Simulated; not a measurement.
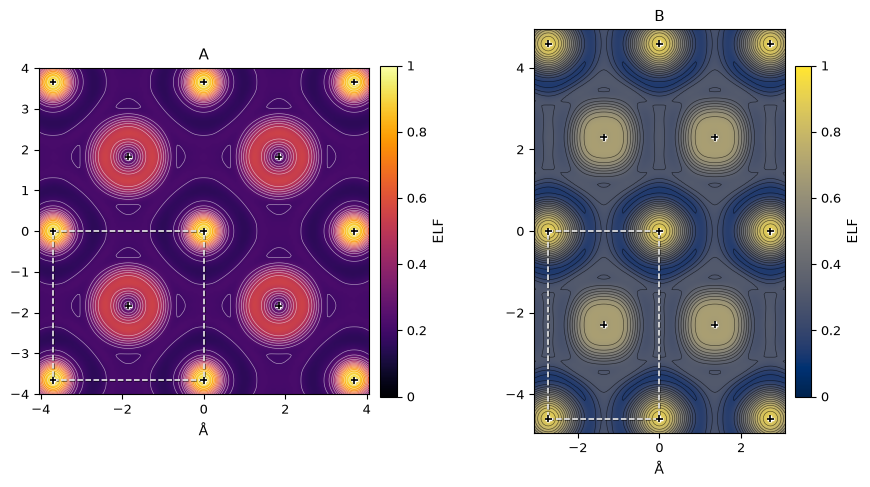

The electron localisation function of 2 systems, each on a plane through atoms (crosses mark nuclei in the plane).

All numbers below come from DFT PBE, scalar-relativistic, plane waves, PAW.

System 1: FePt, the (101̄) plane of the conventional cell. Space group P4/mmm; started from the FePt prototype; computed pressure about 5 GPa in this cell; spin-polarised.

```xyz
2
Lattice="2.7217 0.0000 0.0000 0.0000 2.7217 0.0000 0.0000 0.0000 3.7000" Properties=species:S:1:pos:R:3 pbc="T T T"
Fe    1.3608    1.3608    1.8500
Pt    0.0000    0.0000    0.0000
```

System 2: Cu3Pd, the (100) plane of the conventional cell. Space group P4/mmm; started from the Cu3Pd prototype; computed pressure about 5 GPa in this cell; computed without spin polarisation.

Q: Match each panel to its system.

A: Panel A is system 2, Cu3Pd: the plane holds Cu and Pd. Cu–Pd (2.60 Å): the ELF is about 0.20 at the midpoint: no localised pair shows between them. Panel B is system 1, FePt: the plane holds Fe and Pt. Fe–Pt (2.67 Å): the ELF is about 0.30 at the midpoint.

Run times: of two timed runs behind this (PBE single point; inputs of 2 to 4 atoms), the shorter took 13 s of wall time and the longer 18 s, on 4 threads of Arm Neoverse N1 or Arm Neoverse V1. The hosts were shared, so the times are rough. The program was a development build.
